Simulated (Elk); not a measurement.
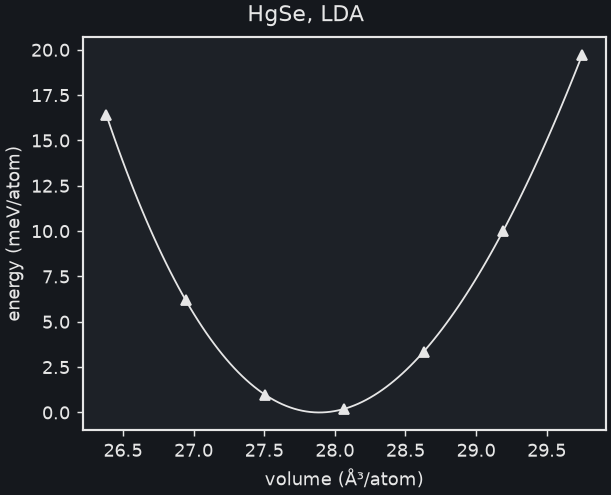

The picture above shows the energy against volume for HgSe, space group F-43m (No. 216).

Cell as given: a = 4.298 Å, b = 4.298 Å, c = 4.298 Å, α = 60.00°, β = 60.00°, γ = 60.00°; 2 atoms.

Method: all-electron LAPW DFT, no spin polarisation; energies at scaled volumes of the given cell, shape and fractions fixed, counted from the fit's minimum, third-order Birch-Murnaghan fit (Elk 11.2.3 (patched build)). Level: LDA.

- k mesh: 8×8×8
- occupations: Fermi–Dirac
- smearing width: 0.05 eV
- potentials: APW+lo converged
- program settings: rgkmax 10

This calculation gives: equilibrium volume 27.89 Å³/atom and bulk modulus 57.8 GPa.

Now the level changes from LDA to PBEsol. What happens?

The equilibrium volume rises from 27.89 to 28.86 Å³/atom (+3.5 %) and the bulk modulus falls from 57.8 to 51.7 GPa (−11 %).

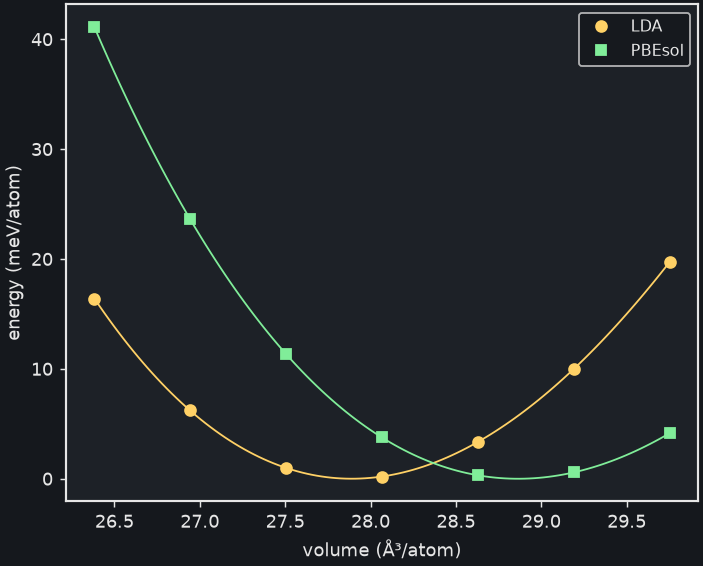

The two results together.

For both, limits of the calculation: spin-orbit coupling left out, heavy elements.

V0 and the bulk modulus come from third-order Birch–Murnaghan fits.

Wall-clock times with 2 atoms in the input: LDA equation of state, 5.4 min on 4 threads of Intel Xeon 6975P-C (Granite Rapids); PBEsol equation of state, 18 min on 2 threads of Arm Neoverse V2. Launch command of the longer: `OMP_NUM_THREADS=2 elk`. The times give a sense of scale, and aren't a controlled comparison. The hosts were shared with other jobs.
